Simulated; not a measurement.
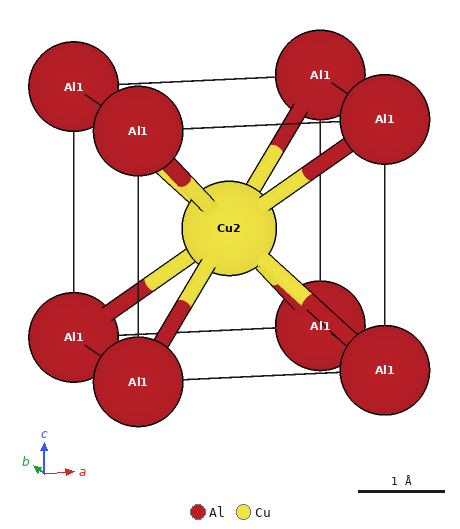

The starting point is a symmetric starting cell of AlCu. A ball-and-stick model of the cell of the calculation, seen slightly off an axis.

Method: DFT LDA, scalar-relativistic, plane waves, PAW. (plane-wave cutoff 420 eV; k-point mesh 14 × 14 × 14; occupations gaussian; smearing width 0.1 eV; no spin polarisation)

Now this is done to it. All lengths are scaled by +0.8 % (volume +2.5 %), the atoms keeping their fractional coordinates. No relaxation follows. The starting cell wasn't computed here and needn't be at equilibrium, so the pressure needn't be due to the change alone.

### What does the calculation give for the changed structure?

The pressure is −10.9 GPa (not all of it need come from the change, since the unchanged cell can be under pressure at this level too). All forces vanish by symmetry. Near-neighbour distances before and after: Al–Cu 2.596 → 2.618 Å. The space group stays Pm-3m (No. 221).

Run time: the LDA single point behind this (2 atoms in its input) took 2.3 s of wall time on one thread (processor not recorded). The program was a development build.
